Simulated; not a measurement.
Si32C (charge +1): geometry relaxation (part 1 of 3)

The run: geometry relaxation of Si32C (defect cell, 33 atoms in the cell, total charge +1). Method and program: DFT PBEsol, scalar-relativistic, plane waves, PAW, spin-polarised.

The structure derives from a Materials Project entry. It belongs to a series of runs on one base structure; here: C interstitial, charge +1, atoms relaxed at the host's cell.

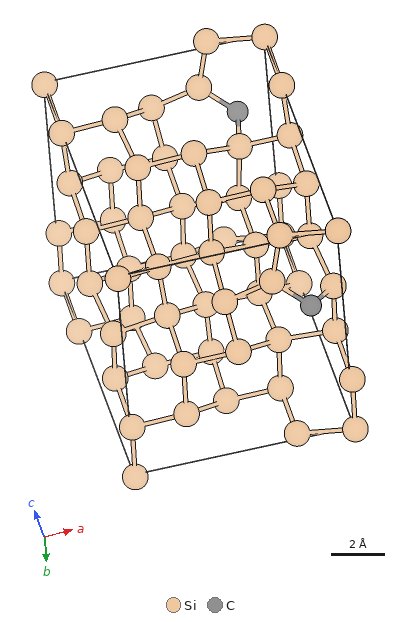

Fig. 1: The starting structure (ball-and-stick view of the cell of the calculation, seen at an oblique angle). An atom can appear more than once, as a periodic image. Near neighbours in the periodic cell (some may lie outside the picture): Si has 4 Si at 2.27 to 2.45 Å; Si has 1 C at 1.83 to 1.85 Å and 3 Si at 2.30 to 2.45 Å; Si has 1 C at 1.77 Å and 2 Si at 2.27 Å; C has 3 Si at 1.77 to 1.85 Å.

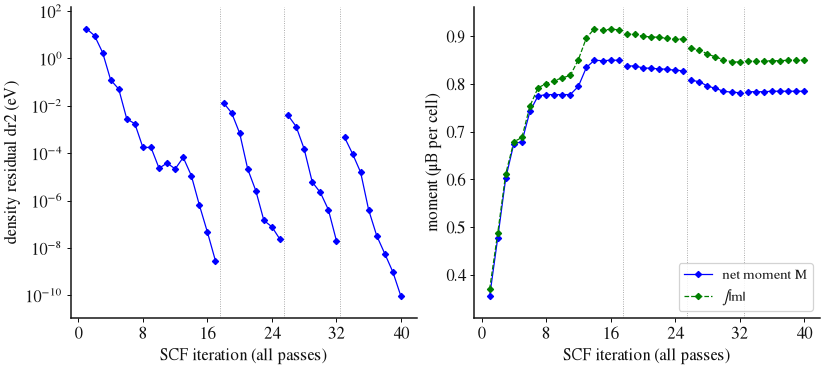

Fig. 2: Convergence of the self-consistent field: density residual dr2 and magnetic moment against the SCF iteration. The dotted lines part the SCF passes of the relaxation: geometry steps, rejected trials and re-solves on a re-selected basis. The passes take 17, 8, 7 and 8 iterations. The net moment goes from 0.4 to 0.8 μB per cell.

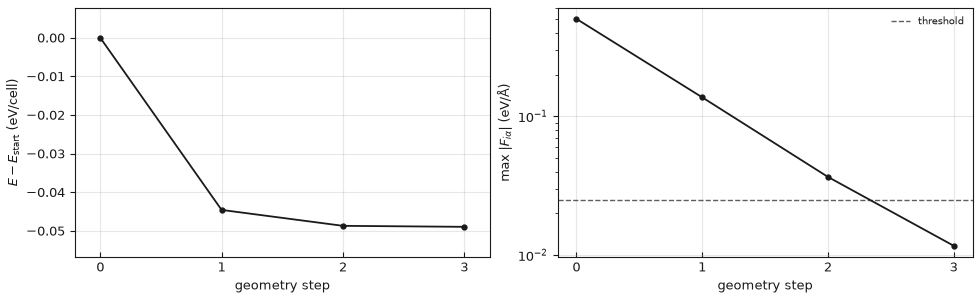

Fig. 3: Progress of the relaxation, step by step (the first geometry is step 0 here and step 1 in the log).

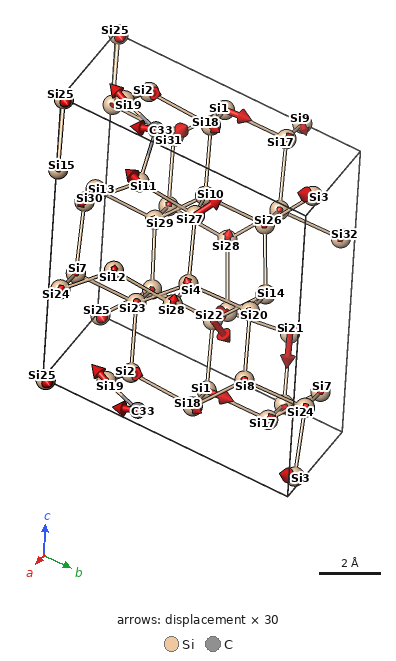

Fig. 4: The starting structure with the displacements as red arrows, magnified 30 times (ball-and-stick view of the cell of the calculation, seen slightly off an axis). The energy falls by 49.0 meV per cell of the calculation in 3 geometry steps. The largest force component goes from 0.51 to 0.012 eV/Å. Si21 moves most: 0.041 Å. Largest moves by element: Si 0.041 Å, C 0.033 Å. The cell doesn't change. Distances before and after: Si9–Si27 2.385 → 2.348 Å, Si6–Si22 2.316 → 2.349 Å, Si11–Si27 2.302 → 2.331 Å, Si5–Si21 2.308 → 2.331 Å. (Atoms are counted from 1 in the order of the input.)

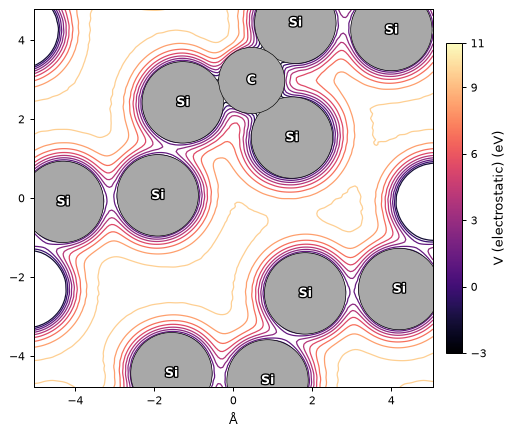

Fig. 5: Electrostatic potential energy of an electron on the (11̄0) plane of the calculation cell. Grey discs, where drawn, cover atomic cores. Atoms in the plane: Si and C. Outside the cores the potential energy rises away from the atoms and is highest about 1.7 Å from the nearest atoms; outside the discs it spans about 13 eV, and its zero is arbitrary. The plotted fields are those of the smooth pseudo-waves, so they aren't physical inside the PAW spheres.

These pictures come from the run below.

### Input file
```yaml
crystal:
  lattice:
    - [5.4338341026, 5.4338341026, -5.4338341026]
    - [-5.4338341026, -5.4338341026, -5.4338341026]
    - [-5.4338341026, 5.4338341026, 5.4338341026]
  atoms:
    - { symbol: Si, position: [0.263596732, 0.5049383974, -0.0010297657], spin: 0.091 }
    - { symbol: Si, position: [0.4724938208, 0.2420581851, 0.0003533017] }
    - { symbol: Si, position: [0.7432373379, -0.0283385148, 0.0002786904] }
    - { symbol: Si, position: [0.7558036224, 0.5040390837, 0.4912614968] }
    - { symbol: Si, position: [0.0202794916, 0.5186345016, 0.2295746502], spin: 0.091 }
    - { symbol: Si, position: [0.2525733824, 0.260369891, 0.2542154448] }
    - { symbol: Si, position: [0.5060826799, 0.0049055812, 0.2618642341] }
    - { symbol: Si, position: [0.7615393081, 0.7514735062, 0.254160836] }
    - { symbol: Si, position: [0.0109419204, 0.764691652, 0.0015509383], spin: 0.091 }
    - { symbol: Si, position: [0.507645879, 0.4976205586, 0.7463187421] }
    - { symbol: Si, position: [0.7926974439, 0.2913999814, 0.7732320674], spin: 0.091 }
    - { symbol: Si, position: [0.0050994973, 0.2546680707, 0.4912947472] }
    - { symbol: Si, position: [0.2648373171, 0.0131831187, 0.5091577732] }
    - { symbol: Si, position: [0.514187985, 0.7636283144, 0.5090977226] }
    - { symbol: Si, position: [-0.0012663228, 0.0064279384, 0.746264819] }
    - { symbol: Si, position: [0.2444993978, 0.7433156231, 0.7384060531] }
    - { symbol: Si, position: [0.2577489951, 0.7550714014, -0.000565053], spin: 0.091 }
    - { symbol: Si, position: [0.5137108632, 0.5036939057, 0.0002276948] }
    - { symbol: Si, position: [0.6912358268, 0.1907474789, -0.0007404935], spin: 0.091 }
    - { symbol: Si, position: [0.7555288724, 0.7543343401, 0.5002196036] }
    - { symbol: Si, position: [0.0189362387, 0.7714875821, 0.2585588679], spin: 0.091 }
    - { symbol: Si, position: [0.2746890506, 0.5136035134, 0.2560174523], spin: 0.091 }
    - { symbol: Si, position: [0.4976730699, 0.250516311, 0.2580064355] }
    - { symbol: Si, position: [0.7516772542, -0.0034349319, 0.2578696399] }
    - { symbol: Si, position: [0.0048373903, 0.0125667094, 0.0002092915] }
    - { symbol: Si, position: [0.4941682097, 0.7390345564, 0.7425380257] }
    - { symbol: Si, position: [0.7614160868, 0.5135235635, 0.742418438], spin: 0.091 }
    - { symbol: Si, position: [-0.003988462, 0.4948828975, 0.4704636879] }
    - { symbol: Si, position: [0.2554437067, 0.2545005842, 0.5003161941] }
    - { symbol: Si, position: [0.5257521116, 0.0246081072, 0.5298940033] }
    - { symbol: Si, position: [0.0146416514, 0.2596475324, 0.7434657305], spin: 0.091 }
    - { symbol: Si, position: [0.2401305187, -0.0070690906, 0.7424761215] }
    - { symbol: C, position: [-0.1443220474, 0.3553795072, 0.0022912304], spin: 0.091 }
  host:
    lattice:
      - [0.0, 2.7169170513, 2.7169170513]
      - [2.7169170513, 0.0, 2.7169170513]
      - [2.7169170513, 2.7169170513, 0.0]
    atoms:
      - { symbol: Si, position: [0.25, 0.25, 0.25] }
      - { symbol: Si, position: [0.0, 0.0, 0.0] }
total_charge: 1
basis:
  ecutwfc: 420
  xc_grid: 2
kpoints:
  mp_grid: { grid: [3, 3, 3], shift: [0.0, 0.0, 0.0] }
hamiltonian:
  xc: pbesol
scf:
  occupations: { method: gaussian, width: 0.02 }
output:
  forces: true
  stress: false
  eigenvalues: true
  populations: true
  charged_corrections:
    defect_position: [0.0, 0.5, 0.0]
    epsilon: [[13.2922, 0.0, 0.0], [0.0, 13.2922, 0.0], [0.0, 0.0, 13.2922]]
  write_density: true
  write_potential: true
  elf: true
  volumetric_format: npy
magnetization:
  spin_polarized: true
relax:
  adjacent_minimum: "off"
  f_tol: 0.025
  max_steps: 45
```

Launched with:
```bash
dft run input.yaml --threads 4 --pin off --max-ram 10240MiB --backend cpu --events-out ev --progress --plain --runs-dir out
```

### Output
```
Engine: dft, x86_64-unknown-linux-gnu
Pseudopotentials: kind: paw
Pseudopotential: Si, paw, valence charge 4, recommended cutoff 420 eV (normal), Si.paw
Pseudopotential: C, paw, valence charge 4, recommended cutoff 420 eV (normal), C.paw
Functional definition: PBEsol
  exchange = pbesol_x
  correlation = pbesol_c
Crystal: 33 atoms, lattice volume = 641.770 Å³
Basis set: ecut = 420 eV, 12527 PW (Γ), exchange–correlation on 128×128×128 points (8 copies of the dense FFT grid, shifted against one another)
Bands: 100, of which v1, the nominal top of the filled ones, is band 66 counted from 1 (65 counted from 0)
Symmetry: 1 space group operations
Space group: P1 (ITA 1), of the structure as read, at distance tolerance 8.6e-5 Å
Magnetic group: BNS 1.1 (UNI 1), of the structure as read, at distance tolerance 8.6e-5 Å
k-points: 14 of 27 (time reversal used)
Non-local potential: Si, projectors of the file, l = 0: 2, l = 1: 2, l = 2: 2
Non-local potential: C, projectors of the file, l = 0: 2, l = 1: 2, l = 2: 1
PAW form: soft (Blöchl's): semilocal exchange-correlation on the pseudo side does not see the compensation charge
PAW frozen core: Si, regenerated for the run's functional, and the local potential with it (the file was generated under x = pbe(κ = 0.804, μ = 0.2195149727645171), c = pbe(β = 0.06672455060314922))
PAW frozen core: C, regenerated for the run's functional, and the local potential with it (the file was generated under x = pbe(κ = 0.804, μ = 0.2195149727645171), c = pbe(β = 0.06672455060314922))
PAW one-centre angular grid: Si, 110 points (default); XC on 64 Gauss nodes
PAW one-centre angular grid: C, 110 points (default); XC on 64 Gauss nodes
Initial density: superposition of atomic densities (chi_scale 0.1, normalization cell, long waves kept (reshape's long-wave potential 0.16 eV rms))
Starting moments: Σ|m| = 1.001 μB on 11 of 33 sites
Initial wavefunctions: pseudopotential atomic-orbital guess
Functional: x = pbesol(κ = 0.804, μ = 0.12345679012345678), c = pbesol(β = 0.046)
SCF iter   1: F=—  HF=-20142.292183 eV  |F-HF|=—  |Δ(HF+E_count)|=         —  Δρ=2.56e-2 (↑2.56e-2 ↓2.55e-2)  dr2=1.80e1  dr2_m=8.77e-3  M=0.355 μB ∫|m|=0.370 μB  β_m=0.30  ethr=3.10e-3  ⟨swp⟩=6.6  Hψ=13586  notcnv=0  defer=256
preconditioner: auto → Kerker (q_TF=auto, 2.094 Å⁻¹)  [metal: Δε(μ)=0.006 eV  Ē_g=8.142 eV  σ=0.020 eV  W_gap=0.16  n_scr=86 (ndim 8)  ℏωp=16.8 eV  f_vac=0.000  D(μ)=13.85/eV (n_scr^D=78)]
spin=Collinear: Kerker preconditioning applied to the charge; magnetization (m = ρ↑ − ρ↓) channel mixes plain (no charge-response kernel on spin).
SCF iter   2: F=—  HF=-20139.966744 eV  |F-HF|=—  |Δ(HF+E_count)|=    2.33e0  Δρ=1.85e-2 (↑1.85e-2 ↓1.84e-2)  dr2=9.22e0  dr2_m=1.02e-2  M=0.477 μB ∫|m|=0.487 μB  β_m=0.30  ethr=3.10e-3  ⟨swp⟩=2.1  Hψ=5135  notcnv=0  defer=389
SCF iter   3: F=—  HF=-20137.710913 eV  |F-HF|=—  |Δ(HF+E_count)|=    2.26e0  Δρ=7.51e-3 (↑6.69e-3 ↓7.51e-3)  dr2=1.78e0  dr2_m=1.37e-2  M=0.603 μB ∫|m|=0.612 μB  β_m=0.30  ethr=3.10e-3  ⟨swp⟩=2.8  Hψ=4112  notcnv=0  defer=389
SCF iter   4: F=—  HF=-20137.307404 eV  |F-HF|=—  |Δ(HF+E_count)|=   4.04e-1  Δρ=2.37e-3 (↑2.37e-3 ↓2.35e-3)  dr2=1.24e-1  dr2_m=8.09e-3  M=0.675 μB ∫|m|=0.679 μB  β_m=0.30  ethr=1.36e-3  ⟨swp⟩=3.0  Hψ=3837  notcnv=0  defer=674
SCF iter   5: F=—  HF=-20137.320303 eV  |F-HF|=—  |Δ(HF+E_count)|=   1.29e-2  Δρ=2.01e-3 (↑2.01e-3 ↓1.52e-3)  dr2=5.12e-2  dr2_m=5.41e-3  M=0.679 μB ∫|m|=0.688 μB  β_m=0.30  ethr=9.45e-5  ⟨swp⟩=2.2  Hψ=4464  notcnv=0  defer=766
SCF iter   6: F=—  HF=-20137.342181 eV  |F-HF|=—  |Δ(HF+E_count)|=   2.19e-2  Δρ=1.06e-3 (↑9.92e-4 ↓1.06e-3)  dr2=2.79e-3  dr2_m=5.51e-3  M=0.743 μB ∫|m|=0.754 μB  β_m=0.30  ethr=3.91e-5  ⟨swp⟩=2.3  Hψ=3944  notcnv=0  defer=770
SCF iter   7: F=—  HF=-20137.345888 eV  |F-HF|=—  |Δ(HF+E_count)|=   3.71e-3  Δρ=1.04e-3 (↑8.13e-4 ↓1.04e-3)  dr2=1.76e-3  dr2_m=4.79e-3  M=0.775 μB ∫|m|=0.792 μB  β_m=0.30  ethr=2.13e-6  ⟨swp⟩=2.0  Hψ=4282  notcnv=0  defer=770
SCF iter   8: F=—  HF=-20137.348691 eV  |F-HF|=—  |Δ(HF+E_count)|=   2.80e-3  Δρ=8.22e-4 (↑8.22e-4 ↓7.15e-4)  dr2=1.74e-4  dr2_m=3.46e-3  M=0.778 μB ∫|m|=0.801 μB  β_m=0.30  ethr=1.34e-6  ⟨swp⟩=2.0  Hψ=3864  notcnv=0  defer=770
SCF iter   9: F=—  HF=-20137.350693 eV  |F-HF|=—  |Δ(HF+E_count)|=   2.00e-3  Δρ=6.61e-4 (↑6.16e-4 ↓6.61e-4)  dr2=1.76e-4  dr2_m=2.39e-3  M=0.778 μB ∫|m|=0.807 μB  β_m=0.30  ethr=1.33e-7  ⟨swp⟩=2.6  Hψ=4238  notcnv=0  defer=770
SCF iter  10: F=—  HF=-20137.352071 eV  |F-HF|=—  |Δ(HF+E_count)|=   1.38e-3  Δρ=5.33e-4 (↑5.14e-4 ↓5.33e-4)  dr2=2.32e-5  dr2_m=1.61e-3  M=0.778 μB ∫|m|=0.813 μB  β_m=0.30  ethr=1.33e-7  ⟨swp⟩=2.5  Hψ=3879  notcnv=0  defer=770
Mixer restart at iter 10: flushing history
spin-set hold released at iteration 10 (site moments contracting): the magnetisation degrees of freedom join the quasi-Newton model from the next iteration; the mixer history was flushed
SCF iter  11: F=—  HF=-20137.353003 eV  |F-HF|=—  |Δ(HF+E_count)|=   9.32e-4  Δρ=4.46e-4 (↑4.17e-4 ↓4.46e-4)  dr2=3.82e-5  dr2_m=1.10e-3  M=0.778 μB ∫|m|=0.818 μB  β_m=0.47  ethr=1.77e-8  ⟨swp⟩=3.1  Hψ=5719  notcnv=0  defer=769
preconditioner: auto → Resta (q_TF=auto, 2.094 Å⁻¹)  ε∞=5.5  [insulator: Δε(μ)=0.032 eV  Ē_g=7.945 eV  σ=0.020 eV  W_gap=0.54  n_scr=86 (ndim 8)  ℏωp=16.8 eV  f_vac=0.000  D(μ)=2.89/eV (n_scr^D=12)  ε∞_Penn≈5.5]
spin=Collinear: Resta preconditioning applied to the charge; magnetization (m = ρ↑ − ρ↓) channel mixes plain (no charge-response kernel on spin).
SCF iter  12: F=—  HF=-20137.354825 eV  |F-HF|=—  |Δ(HF+E_count)|=   1.82e-3  Δρ=1.86e-4 (↑1.86e-4 ↓1.58e-4)  dr2=2.17e-5  dr2_m=1.70e-4  M=0.795 μB ∫|m|=0.851 μB  β_m=0.67  ethr=1.77e-8  ⟨swp⟩=3.6  Hψ=5799  notcnv=0  defer=769
SCF iter  13: F=—  HF=-20137.355299 eV  |F-HF|=—  |Δ(HF+E_count)|=   4.74e-4  Δρ=1.20e-4 (↑9.27e-5 ↓1.20e-4)  dr2=6.61e-5  dr2_m=6.29e-5  M=0.835 μB ∫|m|=0.897 μB  β_m=0.83  ethr=1.19e-8  ⟨swp⟩=24.1  Hψ=34934  notcnv=0
SCF iter  14: F=—  HF=-20137.355421 eV  |F-HF|=—  |Δ(HF+E_count)|=   1.22e-4  Δρ=2.55e-5 (↑2.55e-5 ↓1.62e-5)  dr2=1.14e-5  dr2_m=1.72e-6  M=0.850 μB ∫|m|=0.916 μB  β_m=0.92  ethr=1.19e-8  ⟨swp⟩=11.3  Hψ=23017  notcnv=0
SCF iter  15: F=—  HF=-20137.355423 eV  |F-HF|=—  |Δ(HF+E_count)|=   1.44e-6  Δρ=1.44e-5 (↑1.44e-5 ↓8.54e-6)  dr2=6.46e-7  dr2_m=7.27e-7  M=0.849 μB ∫|m|=0.913 μB  β_m=0.91  ethr=8.71e-9  ⟨swp⟩=12.2  Hψ=21837  notcnv=0
SCF iter  16: F=—  HF=-20137.355424 eV  |F-HF|=—  |Δ(HF+E_count)|=   1.26e-6  Δρ=4.65e-6 (↑4.35e-6 ↓4.65e-6)  dr2=4.61e-8  dr2_m=1.14e-7  M=0.850 μB ∫|m|=0.915 μB  β_m=0.95  ethr=4.93e-10  ⟨swp⟩=11.1  Hψ=19146  notcnv=0
SCF iter  17: F=-20137.355424 eV  HF=-20137.355424 eV  |F-HF|=2.08e-9  |Δ(HF+E_count)|=   1.97e-7  Δρ=6.35e-7 (↑4.96e-7 ↓6.35e-7)  dr2=2.82e-9  dr2_m=1.52e-9  M=0.850 μB ∫|m|=0.914 μB  ethr=3.52e-11  ⟨swp⟩=8.8  Hψ=15819  notcnv=0
SCF 1 converged in 17 iterations: F = -20137.355424 eV  dr2 = 2.82e-9
  greatest PAW one-centre occupation: 0.674 electrons in one spin orbital (limit 2), on the Si atom at site 18 (counted from 0), in its partial waves of l = 0
relax step   1: F+E_penalty+E_count = -20137.35542399 eV  Δ(F+E_penalty+E_count) = +0.000e0 eV  max|allowed force component| = 5.050e-1 eV/Å  Δτ_max = 0.0000 Å  (17 SCF iters, dr2 threshold 1.56e-5 eV, accepted)
Initial density: handed on by an earlier stage of this run
Starting moments: Σ|m| = 1.001 μB on 11 of 33 sites; this step starts from the density that it was given
Initial wavefunctions: those handed on with the density
iter 1 solved again at ethr=8.81e-6 eV; its pass at ethr=3.10e-3 eV (dr2=1.15e-2 eV) is discarded
```

Time and hardware: the PBEsol relaxation behind this (33 atoms in its input) took 4.4 min on 4 threads of Intel Xeon 6975P-C (Granite Rapids), with a peak memory of 2.5 GiB. The machine was shared with other jobs. The program was a development build.
